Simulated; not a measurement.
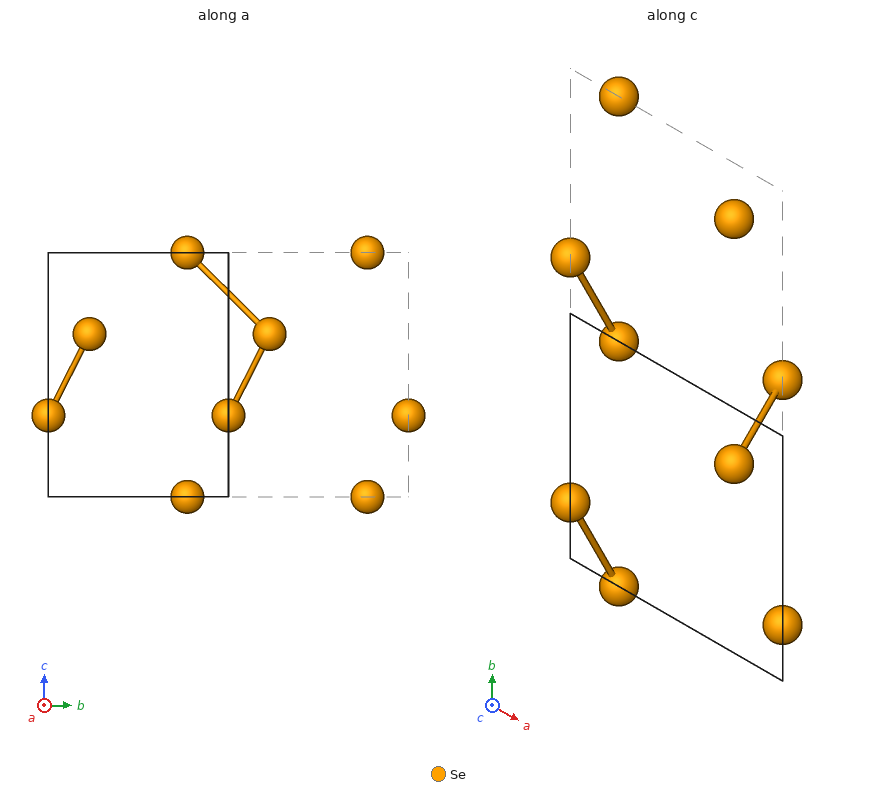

View along the a axis and along the c axis, drawn as a ball-and-stick model. A block of 1×2×1 cells is shown, with one simulation cell in solid outline.

Input for the calculation:
```yaml
crystal:
  lattice:
    - [4.2926573531, 0.0, 0.0]
    - [-2.1463286765, 3.7175503175, 0.0]
    - [0.0, 0.0, 5.0408504863]
  atoms:
    - { symbol: Se, position: [0.2284670354, 0.0, 0.3333333333] }
    - { symbol: Se, position: [0.0, 0.2284670354, 0.6666666667] }
    - { symbol: Se, position: [0.7715329646, 0.7715329646, 0.0] }
kpoints:
  mp_grid: { grid: [6, 6, 4] }
  band_path:
    path:
      - [0.0, 0.0, 0.0]
      - [0.5, 0.0, 0.0]
      - [0.3333333333, 0.3333333333, 0.0]
      - [0.0, 0.0, 0.5]
      - [0.5, 0.0, 0.5]
      - [0.3333333333, 0.3333333333, 0.5]
      - [0.161458, 0.419271, -0.5]
      - [0.35, 0.3, 0.5]
    npoints: 1
hamiltonian:
  xc: hse06
scf:
  occupations: { method: fixed }
  n_extra_bands: 8
magnetization:
  noncollinear: true
  spin_orbit: true
output:
  eigenvalues: true
```
Run as:
```sh
dft run input.yaml --threads 4 --pin off --max-ram 7372MiB --backend cpu --events-out ev --progress --plain --runs-dir out
```

Theory: DFT, HSE06 with spin-orbit coupling, plane waves, PAW. Numerical settings: a basis cut at 420 eV, a 6×6×4 mesh of k-points, no moments seeded, so the run stays non-magnetic, spinor wavefunctions.

How large a gap does the method give, if there is one?

A semiconductor at this level, with a gap of 1.53 eV, indirect; the smallest direct gap is 1.61 eV.

It goes back to a structure listed in the Materials Project. Earlier steps of the study may have refined or changed the cell and positions. It was the input of a calculation with the program.

The run behind this (3 atoms in its input) took 6.2 min on 4 threads of Arm Neoverse V2, with a peak memory of 4.9 GiB. The host was shared, and the program was a development build.
